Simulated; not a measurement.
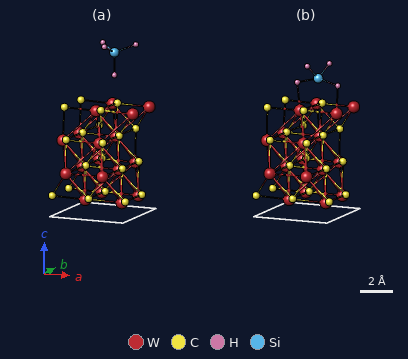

The structure of a slab of composition SiH$_{4}$W$_{16}$C$_{16}$ (cut from the P-6m2 phase) before (left) and after (right) a constrained relaxation, at one scale.

The picture is a ball-and-stick view of the cell of the calculation, outlined in the plane, without the vacuum (origin shifted), seen slightly off an axis.

Case: SiH4 put at a hollow W-W site. The slab is the (1 0 1) face of WC with SiH4 on it. 16 atoms are held fixed.

Method: DFT PBE, scalar-relativistic, plane waves, PAW.

Input file:
```yaml
crystal:
  lattice:
    - [5.8435433042, 0.0, 0.0]
    - [-2.9217716521, 7.6179795902, 0.0]
    - [0.0, 0.0, 26.9753852679]
  atoms:
    - { symbol: W, position: [0.860325066, 0.7206501321, 0.3151020798] }
    - { symbol: W, position: [0.860325066, 0.2206501321, 0.3151020798] }
    - { symbol: W, position: [0.3603250661, 0.7206501321, 0.3151020798] }
    - { symbol: W, position: [0.3603250661, 0.2206501321, 0.3151020798] }
    - { symbol: C, position: [0.003712577, 0.0074251541, 0.3267875779] }
    - { symbol: C, position: [0.003712577, 0.5074251541, 0.3267875779] }
    - { symbol: C, position: [0.5037125771, 0.0074251541, 0.3267875779] }
    - { symbol: C, position: [0.503712577, 0.5074251541, 0.3267875779] }
    - { symbol: W, position: [0.7206501321, 0.4413002641, 0.3852150684] }
    - { symbol: W, position: [0.7206501321, 0.9413002641, 0.3852150684] }
    - { symbol: W, position: [0.220650132, 0.4413002641, 0.3852150684] }
    - { symbol: W, position: [0.220650132, 0.9413002641, 0.3852150684] }
    - { symbol: C, position: [0.864037643, 0.7280752861, 0.3969005665] }
    - { symbol: C, position: [0.864037643, 0.2280752861, 0.3969005665] }
    - { symbol: C, position: [0.3640376431, 0.7280752861, 0.3969005665] }
    - { symbol: C, position: [0.3640376431, 0.2280752861, 0.3969005665] }
    - { symbol: W, position: [0.5807237438, 0.1616331994, 0.4557602132] }
    - { symbol: W, position: [0.5807237438, 0.6616331994, 0.4557602132] }
    - { symbol: W, position: [0.0807237438, 0.1616331994, 0.4557602132] }
    - { symbol: W, position: [0.0807237438, 0.6616331994, 0.4557602132] }
    - { symbol: C, position: [0.7230769804, 0.4464488266, 0.4665258858] }
    - { symbol: C, position: [0.7230769804, 0.9464488266, 0.4665258858] }
    - { symbol: C, position: [0.2230769804, 0.4464488266, 0.4665258858] }
    - { symbol: C, position: [0.2230769804, 0.9464488266, 0.4665258858] }
    - { symbol: W, position: [0.4380504482, 0.8764346827, 0.5245093733] }
    - { symbol: W, position: [0.4380504482, 0.3764346827, 0.5245093733] }
    - { symbol: W, position: [0.9380504482, 0.8764346827, 0.5245093733] }
    - { symbol: W, position: [0.9380504482, 0.3764346827, 0.5245093733] }
    - { symbol: C, position: [0.5912083078, 0.1826881179, 0.5350887735] }
    - { symbol: C, position: [0.5912083078, 0.6826881179, 0.5350887735] }
    - { symbol: C, position: [0.0912083078, 0.1826881179, 0.5350887735] }
    - { symbol: C, position: [0.0912083078, 0.6826881179, 0.5350887735] }
    - { symbol: H, position: [0.1880504482, 0.3764346827, 0.614420356] }
    - { symbol: Si, position: [0.1880504482, 0.3764346827, 0.6692851887] }
    - { symbol: H, position: [0.1328071904, 0.1958635294, 0.6880500666] }
    - { symbol: H, position: [0.4311763985, 0.489999024, 0.6880500666] }
    - { symbol: H, position: [0.0001677559, 0.4434414947, 0.6880500666] }
basis:
  ecutwfc: 420
kpoints:
  mp_grid: { grid: [6, 4, 1] }
hamiltonian:
  xc: pbe
scf:
  occupations: { method: gaussian, width: 0.1 }
output:
  forces: true
  eigenvalues: true
  write_density: true
  write_potential: true
  elf: true
  volumetric_format: npy
relax:
  adjacent_minimum: "off"
  f_tol: 0.03
  max_steps: 70
  constraints: [{ sites: [0, 1, 2, 3, 4, 5, 6, 7, 8, 9, 10, 11, 12, 13, 14, 15] }]
efield:
  axis: 3
  dipole_correction: true
  ramp_width: 0.04
```

Run as
```bash
dft run input.yaml --threads 4 --pin off --max-ram 10240MiB --backend cpu --events-out ev --progress --plain --runs-dir out
```

### Describe what moved and what it gained.

The energy falls by 1.683 eV per cell of the calculation in 31 geometry steps. Largest force component: 0.52 eV/Å at the start, 0.022 eV/Å at the end. The forces were under the threshold at step 4, but the run went on from there. The largest move is that of H37, 2.64 Å at 15° to the normal (−c side). Largest moves by element: H 2.64 Å, Si 1.68 Å, C 0.13 Å, W 0.05 Å. The lattice vectors keep their values. Near-neighbour distances that change, for instance: W28–H37 4.444 → 1.835 Å, W26–Si34 4.170 → 2.630 Å, C31–Si34 3.909 → 2.511 Å, W26–H33 2.831 → 1.835 Å. New bonds form, among them: W26–H33 (2.83 → 1.84 Å), W28–H37 (4.44 → 1.84 Å). Bond angles that change, for instance: H33–Si34–H37 110.0° → 154.3°, H33–Si34–H35 110.0° → 95.6°, H35–Si34–H37 108.9° → 95.7°.

Limits of the set-up: the periodic images lie only 5.8 Å apart, so the values are limited by the cell's size.
